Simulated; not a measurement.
**Geometry relaxation, with input and output: Mg₈CO₈ (part 2 of 3)**

Continued. System: Mg₈CO₈ (defect cell, 17 atoms in the cell). Method: DFT PBEsol, scalar-relativistic, plane waves, PAW, PAW set soft_1, spin-polarised; cutoff 420 eV, 2×2×2 k-mesh, Fermi–Dirac smearing of 0.02 eV, collinear spins. The structure derives from an entry of the Crystallography Open Database. It belongs to a series of runs on one base structure; here: start relaxed.

Geometry of the input (Å; fractional positions):
```
0.0000  3.9370  3.9370
3.9370  0.0000  3.9370
3.9370  3.9370  0.0000
Mg 0.0000  0.0000  0.0000
O  0.2500  0.2500  0.2500
Mg 0.0000  -0.0000  0.5000
O  0.2500  0.2500  0.7500
Mg 0.0000  0.5000  -0.0000
O  0.2500  0.7500  0.2500
Mg 0.0000  0.5000  0.5000
O  0.2500  0.7500  0.7500
Mg 0.5000  0.0000  -0.0000
O  0.7500  0.2500  0.2500
Mg 0.5000  -0.0000  0.5000
O  0.7500  0.2500  0.7500
Mg 0.5000  0.5000  -0.0000
O  0.7500  0.7500  0.2500
Mg 0.5000  0.5000  0.5000
O  0.7500  0.7500  0.7500
C  0.3799  0.3861  0.3643
```

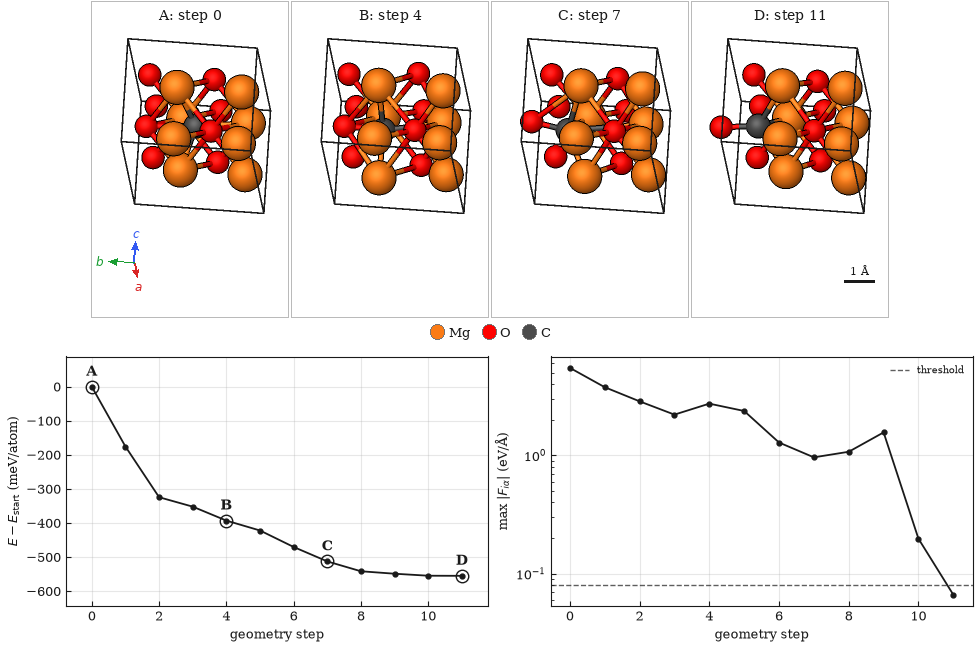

Frames of the relaxation (ball-and-stick view of the cell of the calculation (origin shifted), seen at an oblique angle) above the curves, on which the letters mark them (the first geometry is step 0 here and step 1 in the log).

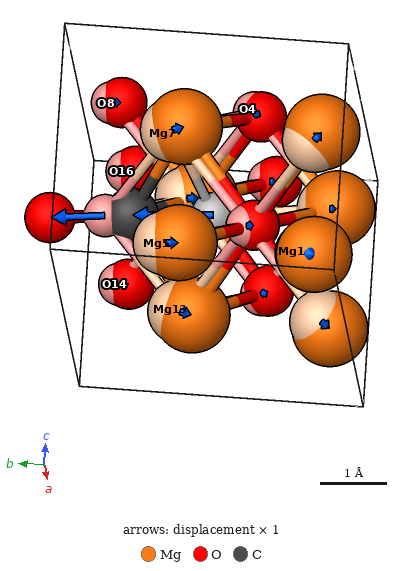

Start (faint) and end (solid) with the displacements as blue arrows, at true length (ball-and-stick view of the cell of the calculation (origin shifted), seen at an oblique angle). Over 11 geometry steps the energy falls by 555 meV per atom. Largest force component: 5.5 eV/Å at the start, 0.066 eV/Å at the end. The largest move is that of C17, 1.25 Å. By element the largest moves are C 1.25 Å, O 0.84 Å, Mg 0.21 Å. The cell stays as it was. Distances before and after: Mg11–C17 1.756 → 3.131 Å, Mg5–O6 3.410 → 2.354 Å, Mg3–C17 3.237 → 2.247 Å, Mg1–C17 3.225 → 2.245 Å. New near contacts form: Mg1–C17 (3.22 → 2.25 Å), Mg3–C17 (3.24 → 2.25 Å), Mg5–O6 (3.41 → 2.35 Å), Mg9–C17 (3.20 → 2.25 Å). Near contacts open: Mg11–C17 (1.76 → 3.13 Å), O6–Mg13 (1.97 → 2.73 Å), O6–Mg15 (1.97 → 2.73 Å), O6–Mg7 (1.97 → 2.73 Å). Among the angles that change: O6–C17–Mg7 71.1° → 119.2°, O12–Mg13–C17 126.5° → 174.4°, O6–C17–Mg15 72.3° → 118.8°. (Atoms are counted from 1 in the order of the input.)

```
NSCF: frozen V_eff on 8 k-points
the band table was solved once a step of the walk had ended and its energy, with any forces and stress, was formed, with the checks that follow a solve (6434 applications of the Hamiltonian). They found nothing against the state; the energy, forces and stress were not computed again (output.eigenvalues in the input reference)
Magnetization: 1.9998 μB (66.9999 up, 65.0001 down)
Absolute magnetization: 2.0397 μB (∫|ρ↑−ρ↓|, with the PAW one-centre terms)
Spin contamination: 0.0034 ħ² per cell (⟨S²⟩ above its minimum at these occupations)
Per-site moments (μB) at R_I (Å): [(0.003275569928432491, 0.7220321294129677), (0.04958191626415879, 0.7930800432905906), (0.00328304167058177, 0.7220196121702476), (0.04961211474020044, 0.7931104645986888), (-0.0005881222213364026, 0.8098816533109501), (0.27481091016235937, 0.5123765764023988), (0.019617091891266307, 0.7750975106193841), (0.026926791095395048, 0.7976228098446987), (0.0033032499915326753, 0.7214255568734128), (0.04949692421472464, 0.7932071377021034), (7.627254999636658e-6, 0.7942086835318759), (-0.0003299554203934148, 0.7663698371626235), (0.01963746664967884, 0.7753614325265438), (0.026947681724674138, 0.797332499396027), (0.019663814529530133, 0.7756848724637845), (0.026997201255229697, 0.7979130011747722), (0.33508089781597655, 0.5123765764023988)]
Free energy (F): -20036.420818 eV
Harris-Foulkes:  -20036.420818 eV  (|F-HF|=3.05e-8)
Internal energy: -20036.420775 eV  (E = F + TS)
E sigma→0 (E₀):  -20036.420796 eV
Entropy (-TS):   -0.000043 eV (-0.003 meV/atom)
Fermi energy:    15.432483 eV
--- Per-component energies (eV) ---
[...]
  E_band       = -1876.848099
  E_kinetic    = 2112.727618
  E_local      = -12483.456425  (includes V_loc(G=0)·N_el)
  E_nonlocal   = 2015.524033
  E_hartree    = 4127.023756
  E_xc         = -865.975734
  E_vxc        = -1114.185141  (∫ρ·V_xc dr)
  E_paw        = -3660.213664  (= ΣΔE_a)
  E_vpaw       = -661.511470  (= ΣTr[D̂ρ^β])
  E_aug_tail   = 0.004851  (compensation charges beyond the density's cutoff)
  E_ewald      = -11282.829512
  E_core_change = 0.774302  (= ΣΔE_core)
  E_smearing   = -0.000043  (= −TS)
  E_closure    = -0.000000  (closes the sum)
  Σ components = -20036.420818   (vs F -20036.420818, Δ=0.00e0)
--- Forces (eV/Å), atoms counted from 1 ---
  atom   1  Mg    -0.00319264    -0.02797108     0.00524036
  atom   2  O      0.00302119     0.01067171     0.00571349
  atom   3  Mg     0.01361229    -0.00544672    -0.00181006
  atom   4  O     -0.01372670    -0.01309181     0.00794735
  atom   5  Mg    -0.01513769     0.01678742    -0.01880310
  atom   6  O      0.04967441    -0.03563816     0.03428525
  atom   7  Mg    -0.00272249     0.00877819     0.00853961
  atom   8  O      0.00312229     0.00699007     0.00167429
  atom   9  Mg    -0.00868677    -0.00808736     0.01073310
  atom  10  O      0.00477336    -0.01079296    -0.00334382
  atom  11  Mg     0.00339082     0.00391945     0.00164084
  atom  12  O      0.01056747    -0.00498687     0.01488677
  atom  13  Mg     0.01550173     0.00365339     0.00086063
  atom  14  O     -0.00405168     0.00778776    -0.00378428
  atom  15  Mg    -0.00003616    -0.01124132    -0.00412221
  atom  16  O      0.00476895    -0.00768549    -0.00028768
  atom  17  C     -0.06081540     0.06638395    -0.05936142
  max |Σ_I F_I| component: 6.30e-5 eV/Å
--- Band table (eV; the first three rows and the last of 16) ---
  k-point 0 ↑: bands = ["-60.1446", "-60.1246", "-60.1222", "-59.7925", "-59.4885", "-59.4677", "-59.4573", "-59.4544", "-27.3566", "-27.1852", "-27.1840", "-27.1362", "-27.1101", "-27.1098", "-27.0541", "-27.0531", "-27.0357", "-26.7709", "-26.7702", "-26.7700", "-26.5793", "-26.5260", "-26.4943", "-26.4934", "-26.4796", "-26.4786", "-26.4284", "-26.4277", "-26.3875", "-26.3868", "-26.3702", "-26.3686", "-10.2125", "-6.9915", "-5.7455", "-5.0258", "-5.0240", "-4.7501", "-4.3612", "-4.3585", "2.0996", "4.3061", "4.3069", "5.4538", "5.8131", "5.9047", "5.9074", "8.1302", "8.1821", "8.1846", "9.0351", "9.3496", "9.3509", "9.6769", "9.8293", "9.9785", "9.9807", "10.5687", "10.5697", "10.6873", "10.8097", "10.8127", "11.4565", "11.5874", "11.5915", "14.2265", "14.2280", "18.4971", "19.7720", "20.0105", "20.0121", "20.4602", "20.8036", "20.8153", "23.3534", "24.5607", "24.5706", "25.3068", "25.8870", "26.0714", "26.0748", "26.6261", "27.6016", "27.6055"]
  k-point 1 ↑: bands = ["-60.1419", "-60.1263", "-60.1232", "-59.7924", "-59.4874", "-59.4660", "-59.4600", "-59.4549", "-27.3031", "-27.2148", "-27.1679", "-27.1213", "-27.1064", "-27.1015", "-27.0782", "-27.0665", "-27.0415", "-26.7756", "-26.7660", "-26.7614", "-26.5458", "-26.5212", "-26.4968", "-26.4951", "-26.4769", "-26.4690", "-26.4428", "-26.4245", "-26.4237", "-26.4057", "-26.3846", "-26.3729", "-10.1529", "-6.8237", "-5.6046", "-5.5492", "-5.0230", "-4.7427", "-4.4934", "-4.4061", "2.4044", "4.7481", "5.1685", "6.0492", "6.2112", "6.4213", "6.8986", "7.3202", "7.6405", "8.4056", "8.7774", "8.7900", "8.9510", "9.0102", "9.2966", "9.3841", "9.4774", "9.9899", "10.0328", "10.6380", "10.7444", "10.7536", "10.9005", "11.2279", "11.3929", "14.1429", "14.3971", "20.1769", "20.7889", "21.5224", "21.7051", "21.7908", "22.6250", "23.0031", "23.8745", "24.2972", "24.3836", "24.4860", "24.5204", "24.9897", "25.6511", "26.4170", "26.5075", "26.7042"]
  k-point 2 ↑: bands = ["-60.1444", "-60.1246", "-60.1222", "-59.7926", "-59.4858", "-59.4705", "-59.4573", "-59.4545", "-27.3506", "-27.1819", "-27.1806", "-27.1174", "-27.1038", "-27.1038", "-27.0501", "-27.0490", "-27.0348", "-26.7860", "-26.7766", "-26.7764", "-26.5798", "-26.4871", "-26.4852", "-26.4695", "-26.4694", "-26.4685", "-26.4574", "-26.4487", "-26.4482", "-26.3885", "-26.3751", "-26.3738", "-10.1617", "-6.7372", "-5.9269", "-5.1388", "-5.0239", "-5.0220", "-4.4127", "-4.4100", "2.8745", "4.9512", "4.9529", "5.9387", "6.3033", "6.3050", "6.5017", "7.3590", "8.0545", "8.0567", "8.1822", "8.3866", "8.7367", "8.7386", "9.5810", "9.5831", "9.8233", "9.8236", "10.0334", "10.4421", "10.5086", "10.5093", "11.2008", "11.2021", "12.0306", "15.2744", "15.2843", "19.8907", "20.4055", "21.1755", "21.6971", "21.6982", "22.0953", "22.1011", "23.4375", "24.1156", "24.4528", "24.4538", "25.1090", "25.3329", "25.9115", "25.9152", "26.3667", "26.8249"]
  k-point 7 ↓: bands = ["-60.1386", "-60.1245", "-60.1192", "-59.7930", "-59.4868", "-59.4460", "-59.4398", "-59.4344", "-27.2941", "-27.2088", "-27.1622", "-27.1155", "-27.1035", "-27.1002", "-27.0729", "-27.0613", "-27.0370", "-26.7762", "-26.7663", "-26.7619", "-26.5209", "-26.4911", "-26.4881", "-26.4752", "-26.4479", "-26.4311", "-26.4274", "-26.4097", "-26.4081", "-26.3915", "-26.3751", "-26.3548", "-9.5209", "-6.8114", "-5.5495", "-5.4982", "-4.9770", "-4.6687", "-4.3992", "-4.3205", "3.2437", "5.4632", "5.7470", "6.1474", "6.2380", "6.7462", "6.9795", "7.4140", "7.9248", "8.4429", "8.9453", "8.9692", "9.0692", "9.0861", "9.3534", "9.4074", "9.5080", "10.0268", "10.2637", "10.7577", "10.7936", "10.8644", "11.2144", "11.5876", "11.7280", "15.7440", "15.7766", "20.2135", "20.9032", "21.5368", "21.7177", "22.0032", "22.8380", "23.2484", "24.1162", "24.3280", "24.4152", "24.5420", "24.7318", "25.1547", "26.0368", "26.5427", "26.7330", "26.8916"]
--- Relaxed structure (12 steps of the walk, 12 accepted, 0 SCFs on fresh bases) ---
  F+E_penalty+E_count = -20036.42081767 eV   max|allowed force component| = 6.638e-2 eV/Å
  atoms:
    - { symbol: Mg, position: [-0.004835637484544193, -0.02532254374014653, -0.005620297814421853] }
    - { symbol: O, position: [0.26489353992614434, 0.22713335004857838, 0.26412382964432524] }
    - { symbol: Mg, position: [-0.004873347204412364, -0.025198869897627, 0.5355694062125321] }
    - { symbol: O, position: [0.2649583005693914, 0.22702045398877604, 0.7436632581357527] }
    - { symbol: Mg, position: [0.01613485722830177, 0.4531387975832813, 0.015201415146644803] }
    - { symbol: O, position: [0.18926648911378263, 0.9352418369040133, 0.18767109281106686] }
    - { symbol: Mg, position: [0.001580177786454695, 0.45896284875288196, 0.5195658909613515] }
    - { symbol: O, position: [0.2607488028543195, 0.7187617002246984, 0.7599771748223576] }
    - { symbol: Mg, position: [0.5367798995053156, -0.02500178252987384, -0.005938740665059256] }
    - { symbol: O, position: [0.7446409741341151, 0.2267403164957985, 0.2641808970542607] }
    - { symbol: Mg, position: [0.5093003299776702, -0.02679084608176241, 0.5085985996183253] }
    - { symbol: O, position: [0.7591963518296392, 0.22410321183273796, 0.7581769631723366] }
    - { symbol: Mg, position: [0.5204425045931514, 0.4588471635816047, 0.0008358321067353236] }
    - { symbol: O, position: [0.7607767136172521, 0.7188644233157502, 0.25988028784125783] }
    - { symbol: Mg, position: [0.5203808601541245, 0.4589086600110267, 0.5193910832648913] }
    - { symbol: O, position: [0.7609611916139212, 0.7186971362203829, 0.7601872327196225] }
    - { symbol: C, position: [0.2795331917853714, 0.6620120432898792, 0.27887717496802006] }
```

**Trajectory as extended XYZ (Å, eV, eV/Å), 12 frames, from step=1 to step=12**
```
17
Lattice="0.0000 3.9370 3.9370 3.9370 0.0000 3.9370 3.9370 3.9370 0.0000" Properties=species:S:1:pos:R:3:forces:R:3 step=1 energy=-20026.98912
Mg    0.0000    0.0000    0.0000    0.0402  -0.0622   0.2355
O     1.9685    1.9685    1.9685   -4.6002  -4.2567  -5.0773
Mg    1.9685    1.9685    0.0000    0.0716  -0.0297   0.1653
O     3.9370    3.9370    1.9685    4.4353   4.7026  -5.0751
Mg    1.9685    0.0000    1.9685   -0.2893   0.2341  -0.1067
O     3.9370    1.9685    3.9370    3.4419  -3.3202   2.4780
Mg    3.9370    1.9685    1.9685    3.2665  -3.1144  -3.8940
O     5.9055    3.9370    3.9370    0.0066  -0.0011  -0.0058
Mg    0.0000    1.9685    1.9685    0.2014  -0.2583   0.0300
O     1.9685    3.9370    3.9370   -4.2223   4.2956   2.9691
Mg    1.9685    3.9370    1.9685   -2.6357   2.7831  -3.1439
O     3.9370    5.9055    3.9370   -0.0042   0.0078  -0.0058
Mg    1.9685    1.9685    3.9370   -5.4929  -5.2186   4.8528
O     3.9370    3.9370    5.9055   -0.0092  -0.0018  -0.0115
Mg    3.9370    3.9370    3.9370    4.6199   4.8862   4.1021
O     5.9055    5.9055    5.9055    0.0054   0.0094  -0.0119
C     2.9546    2.9300    3.0158    1.1632  -0.6548   2.4985
17
Lattice="0.0000 3.9370 3.9370 3.9370 0.0000 3.9370 3.9370 3.9370 0.0000" Properties=species:S:1:pos:R:3:forces:R:3 step=2 energy=-20029.97308
Mg   -0.0065   -0.0037   -0.0104    0.0995  -0.0440   0.3078
O     1.9173    1.9183    1.9195   -3.0057  -2.6281  -3.6856
Mg    1.9719    1.9746   -0.0093    0.0460  -0.0962   0.2755
O     3.9911    3.9909    1.9161    2.6959   3.0144  -3.5597
Mg    1.9780   -0.0085    1.9718   -0.3527   0.3324  -0.1588
O     3.9706    1.9348    3.9647    1.6172  -1.4862   0.8561
Mg    3.9530    1.9547    1.9423    1.7758  -1.6640  -2.5510
O     5.9130    3.9277    3.9359   -0.0642   0.0771   0.0210
Mg   -0.0093    1.9785    1.9703    0.3070  -0.3300   0.0163
O     1.9260    3.9785    3.9712   -2.6163   2.7464   1.6217
Mg    1.9626    3.9455    1.9530   -1.2905   1.3980  -1.8072
O     3.9254    5.9155    3.9311    0.0791  -0.0712   0.0483
Mg    1.9278    1.9308    3.9721   -3.7704  -3.3848   2.8112
O     3.9410    3.9383    5.9091   -0.0112   0.0163  -0.0828
Mg    3.9704    3.9739    3.9653    3.0146   3.3913   2.3342
O     5.9053    5.9027    5.9121   -0.0150   0.0068  -0.0942
C     2.9610    2.9215    3.0448    1.4918  -1.2792   3.6478
17
Lattice="0.0000 3.9370 3.9370 3.9370 0.0000 3.9370 3.9370 3.9370 0.0000" Properties=species:S:1:pos:R:3:forces:R:3 step=3 energy=-20032.49977
Mg   -0.0179   -0.0062   -0.0306    0.0772  -0.0164  -0.2120
O     1.8114    1.8228    1.7885    1.0398   1.4903   0.3533
Mg    1.9751    1.9869   -0.0287    0.0401  -0.0351  -0.2044
O     4.0908    4.0982    1.7873   -1.5756  -1.0733   0.4798
Mg    1.9811   -0.0086    1.9609    0.1870  -0.1329   0.0914
O     4.0101    1.8992    3.9880   -1.0877   1.1192  -1.2533
Mg    3.9692    1.9424    1.8919   -0.6144   0.6034  -0.0840
O     5.9244    3.9136    3.9395    0.0513  -0.0260  -0.1805
Mg   -0.0185    1.9897    1.9599   -0.0732   0.1191   0.1043
O     1.8480    4.0614    4.0311    0.4719  -0.3906  -1.2556
Mg    1.9870    3.9261    1.9520    0.6234  -0.6792   0.5044
O     3.9052    5.9332    3.9217   -0.0641   0.0969  -0.1574
Mg    1.8218    1.8351    4.0515   -0.5785  -0.0191  -0.4697
O     3.9549    3.9457    5.9116   -0.0860   0.0032  -0.0324
Mg    4.0552    4.0710    4.0284   -0.0331   0.4794  -0.5149
O     5.8998    5.8905    5.9196    0.0185   0.1021  -0.0312
C     3.0010    2.8732    3.1871    1.6031  -1.6416   2.8628
17
Lattice="0.0000 3.9370 3.9370 3.9370 0.0000 3.9370 3.9370 3.9370 0.0000" Properties=species:S:1:pos:R:3:forces:R:3 step=4 energy=-20032.97037
Mg   -0.0215   -0.0016   -0.0431    0.2050  -0.0008  -0.0161
O     1.8192    1.8413    1.7795    0.7655   1.3201   0.2985
Mg    1.9717    1.9921   -0.0420    0.0095  -0.1829   0.0041
O     4.0710    4.0907    1.7806   -1.3684  -0.8070   0.4217
Mg    1.9786   -0.0053    1.9550   -0.0409   0.0832  -0.0911
O     3.9945    1.9153    3.9736   -0.5798   0.6955  -0.4638
Mg    3.9649    1.9464    1.8847   -0.8946   0.8690  -0.0797
O     5.9275    3.9105    3.9373    0.0089   0.0105  -0.2225
Mg   -0.0229    1.9951    1.9544    0.1475  -0.1020   0.0431
O     1.8477    4.0638    4.0181    0.4359  -0.3506  -1.0065
Mg    2.0076    3.9038    1.9713    0.8603  -0.9292   0.8095
O     3.8956    5.9433    3.9110    0.0117   0.0191  -0.1090
Mg    1.8001    1.8178    4.0629   -0.4883   0.3825  -0.8438
O     3.9593    3.9508    5.9092   -0.1415   0.0060  -0.0612
Mg    4.0700    4.0904    4.0367   -0.3882   0.4387  -0.8379
O     5.8952    5.8865    5.9180    0.0121   0.1579  -0.0566
C     3.0399    2.8333    3.2526    1.4448  -1.6098   2.2101
```

The PBEsol relaxation behind this (17 atoms in its input) took 2.2 min on one thread of Arm Neoverse V2, with a peak memory of 0.47 GiB. Command: `dft run input.yaml --threads 1 --pin off --max-ram 3072MiB --backend cpu --events-out ev --progress --plain --runs-dir out`. The host was shared with other jobs. The program was a development build.
